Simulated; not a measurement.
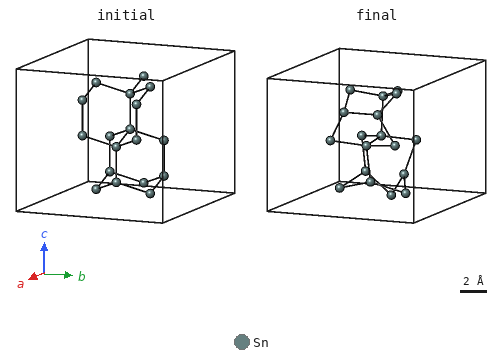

The structure of a wire of composition Sn before (left) and after (right) a relaxation, at one scale.

A ball-and-stick model of the cell of the calculation, with the vacuum cut short, seen slightly off an axis.

Case: wire along [1 1 1], 18 atoms a period.

The calculation used DFT PBE, scalar-relativistic, plane waves, PAW.

Input file:
```yaml
crystal:
  lattice:
    - [15.8, 0.0, 0.0]
    - [0.0, 14.0, 0.0]
    - [0.0, 0.0, 11.5261910506]
  atoms:
    - { symbol: Sn, position: [0.6289596179, 0.5, 0.1666666667], spin: 0.3 }
    - { symbol: Sn, position: [0.2850673035, 0.5, 0.8333333333], spin: 0.3 }
    - { symbol: Sn, position: [0.4570134607, 0.5, 0.75], spin: 0.3 }
    - { symbol: Sn, position: [0.4570134607, 0.5, 0.5], spin: 0.3 }
    - { symbol: Sn, position: [0.2850673035, 0.5, 0.0833333333], spin: 0.3 }
    - { symbol: Sn, position: [0.6289596179, 0.5, 0.4166666667], spin: 0.3 }
    - { symbol: Sn, position: [0.3710403821, 0.3319447217, 0.1666666667], spin: 0.3 }
    - { symbol: Sn, position: [0.7149326965, 0.3319447217, 0.5], spin: 0.3 }
    - { symbol: Sn, position: [0.5429865393, 0.6680552783, 0.8333333333], spin: 0.3 }
    - { symbol: Sn, position: [0.5429865393, 0.3319447217, 0.0833333333], spin: 0.3 }
    - { symbol: Sn, position: [0.3710403821, 0.6680552783, 0.4166666667], spin: 0.3 }
    - { symbol: Sn, position: [0.7149326965, 0.6680552783, 0.75], spin: 0.3 }
    - { symbol: Sn, position: [0.3710403821, 0.6680552783, 0.1666666667], spin: 0.3 }
    - { symbol: Sn, position: [0.7149326965, 0.6680552783, 0.5], spin: 0.3 }
    - { symbol: Sn, position: [0.5429865393, 0.3319447217, 0.8333333333], spin: 0.3 }
    - { symbol: Sn, position: [0.5429865393, 0.6680552783, 0.0833333333], spin: 0.3 }
    - { symbol: Sn, position: [0.3710403821, 0.3319447217, 0.4166666667], spin: 0.3 }
    - { symbol: Sn, position: [0.7149326965, 0.3319447217, 0.75], spin: 0.3 }
basis:
  ecutwfc: 420
kpoints:
  mp_grid: { grid: [1, 1, 5] }
hamiltonian:
  xc: pbe
scf:
  occupations: { method: gaussian, width: 0.05 }
  lower_state_search: "off"
output:
  forces: true
  stress: true
  eigenvalues: true
  populations: true
  write_density: true
  write_potential: true
  elf: true
  volumetric_format: npy
magnetization:
  spin_polarized: true
relax:
  adjacent_minimum: "off"
  f_tol: 0.02
  max_steps: 45
  cell: { fix: [a, b, alpha, beta, gamma], stress_tol: 0.03 }
```

Launched with:
```bash
dft run input.yaml --threads 4 --pin off --max-ram 11264MiB --backend cpu --events-out ev --progress --plain --runs-dir out
```

Q: What changed between the two?

A: The run was cut off at its time limit before the relaxation converged, so the last structure is only a point on the way. The atom that moves furthest relative to the centre of the atoms is Sn5 (1.06 Å). Along the periodic axis the drawn cell goes c 11.526 → 10.771 Å (−6.6 %). Some distances before and after: Sn12–Sn18 4.706 → 2.929 Å, Sn3–Sn5 4.706 → 2.964 Å, Sn3–Sn4 2.882 → 3.178 Å, Sn1–Sn6 2.882 → 3.172 Å. New near contacts form, among them: Sn12–Sn18 (4.71 → 2.93 Å). Bond angles that change, for instance: Sn3–Sn2–Sn5 109.5° → 62.6°, Sn1–Sn10–Sn7 109.5° → 68.1°, Sn7–Sn5–Sn13 109.5° → 69.3°. Over 8 geometry steps the energy falls by 3.684 eV per cell of the calculation. The largest force component goes from 0.51 to 0.44 eV/Å. The program noted that the starting moments weren't kept.

The PBE cell relaxation behind this (18 atoms in its input) was stopped at its time limit after 63 min of wall time on 4 threads of Intel Xeon at 2.5 GHz (Skylake/Cascade Lake), with a peak memory of 7.3 GiB. The host was shared, so the time is rough. The program was a development build.
